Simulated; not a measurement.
```yaml
crystal:
  lattice:
    - [8.32648, 0.00000, 0.00000]
    - [0.00000, 3.10333, 0.00000]
    - [-3.58660, 0.00000, 6.37377]
  atoms:
    - { symbol: W, position: [0.15820, 0.00000, 0.70650] }
    - { symbol: W, position: [0.65820, 0.50000, 0.70650] }
    - { symbol: W, position: [0.34180, 0.50000, 0.29350] }
    - { symbol: W, position: [0.84180, 0.00000, 0.29350] }
    - { symbol: P, position: [0.40120, 0.00000, 0.60320] }
    - { symbol: P, position: [0.90120, 0.50000, 0.60320] }
    - { symbol: P, position: [0.09880, 0.50000, 0.39680] }
    - { symbol: P, position: [0.59880, 0.00000, 0.39680] }
    - { symbol: P, position: [0.36200, 0.50000, 0.97590] }
    - { symbol: P, position: [0.86200, 0.00000, 0.97590] }
    - { symbol: P, position: [0.13800, 0.00000, 0.02410] }
    - { symbol: P, position: [0.63800, 0.50000, 0.02410] }
```

Space group C2/m; not relaxed (largest force 0.5 eV/Å); computed pressure about 19 GPa in this cell.

Computed with an electronic-structure code, Kohn-Sham DFT of a periodic cell, PBE, built-in PAW.

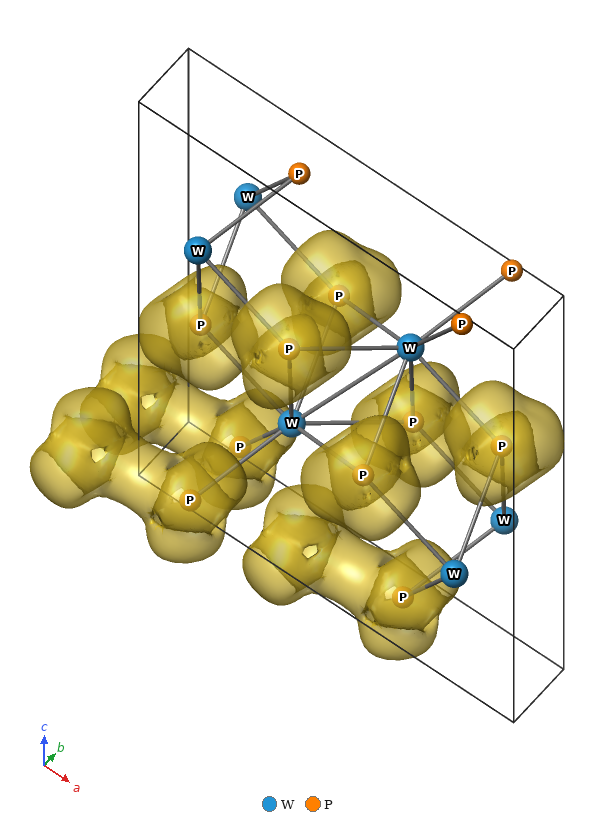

P₂W. Isosurface of the electron localisation function at 0.65 (yellow), seen slightly off an axis. Core shells and regions of very low density are left out. Sticks mark near contacts.

**Identify the bonds, lone pairs and shells in this picture.**

At this value the surface marks out two regions between bonded P–P atoms and four regions wrapped around P (the valence shell of each), counted in one cell of 12 atoms. Any copies at cell faces, edges or corners count once.

Values along the shortest contacts:
P–P (2.15 Å): the ELF peaks at about 0.90 between the atoms. P–W (2.41 Å): the ELF peaks at about 0.90 in the valence shell of P, 0.7 Å from its nucleus, and is about 0.50 at the midpoint.

**Metal or insulator at this level of theory?**

It has no gap at the Fermi level in this calculation.

Time and hardware: the PBE single point behind this (6 atoms in its input) took 6 s of wall time on 2 threads of AMD EPYC 7B13 (Zen 3), with a peak memory of 0.54 GiB. Command: `dft run input.yaml --threads 2 --pin off --max-ram 5120MiB --backend cpu --events-out ev --progress --plain --runs-dir out`. The host was shared with other jobs. The program was a development build.
